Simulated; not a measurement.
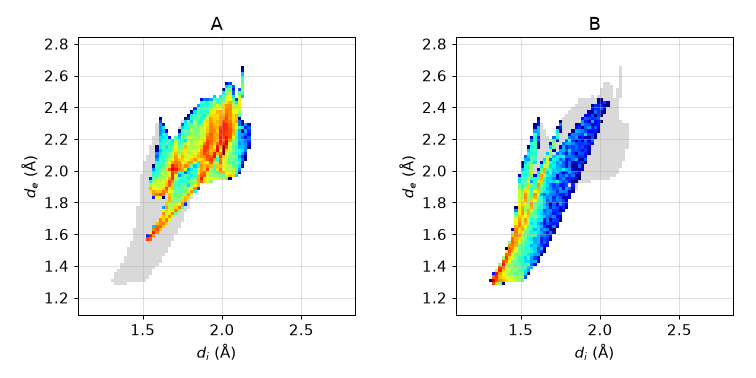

Fingerprint plots of the Hirshfeld surface computed for one S2 unit (covalently bonded non-metal atoms) in ZrS$_{3}$ (P2_1/m, No. 11), each panel colouring one kind of contact over the whole plot in grey. The kinds are S···S, S···Zr, in shuffled order.

The surface is where the fragment's share of the procrystal density (the sum of the densities of spherically averaged neutral Hartree-Fock atoms) equals one half. d_i and d_e are the distances from the surface to the nearest nucleus inside and outside. From Rb on the atoms have core potentials, so only their outer electrons count.

Origin of the cell: coordinates from a relaxation in a fixed cell with DFT PBE+D3(BJ), scalar-relativistic, plane waves, PAW.

```xyz
8
Lattice="5.1785 0.0000 0.0000 0.0000 3.6516 0.0000 -1.1882 0.0000 9.1208" Properties=species:S:1:pos:R:3 pbc="T T T"
Zr    0.6996    2.7387    5.9338
Zr    3.2906    0.9129    3.1870
S     4.3280    2.7387    1.6213
S    -0.3377    0.9129    7.4995
S     0.7003    0.9129    4.0688
S     3.2899    2.7387    5.0520
S     1.7459    0.9129    7.4914
S     2.2444    2.7387    1.6294
```

Q: Which panel shows which contact, and what share of the surface does each take?

A: A: S···S, 72 % of the area, smallest d_i + d_e about 3.1 Å. B: S···Zr, 28 % of the area, smallest d_i + d_e about 2.6 Å.

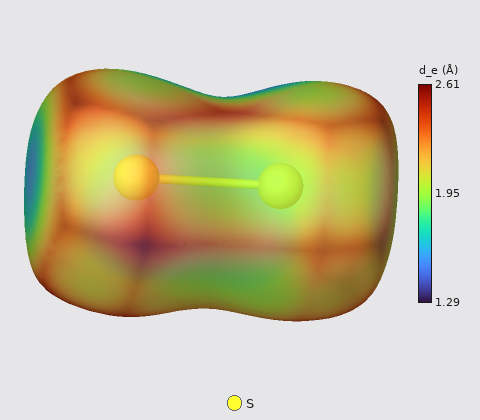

Hirshfeld surface computed for one S2 unit (covalently bonded non-metal atoms) in ZrS$_{3}$ in space group P2_1/m, coloured by d_e.

Run time: the PBE+D3(BJ) relaxation behind this (8 atoms in its input) took 49 s on 2 threads of Arm Neoverse V2, with a peak memory of 0.64 GiB. The command was `dft run input.yaml --threads 2 --pin off --max-ram 5120MiB --backend cpu --events-out ev --progress --plain --runs-dir out`. The host was shared, so the time is rough. The program was a development build.
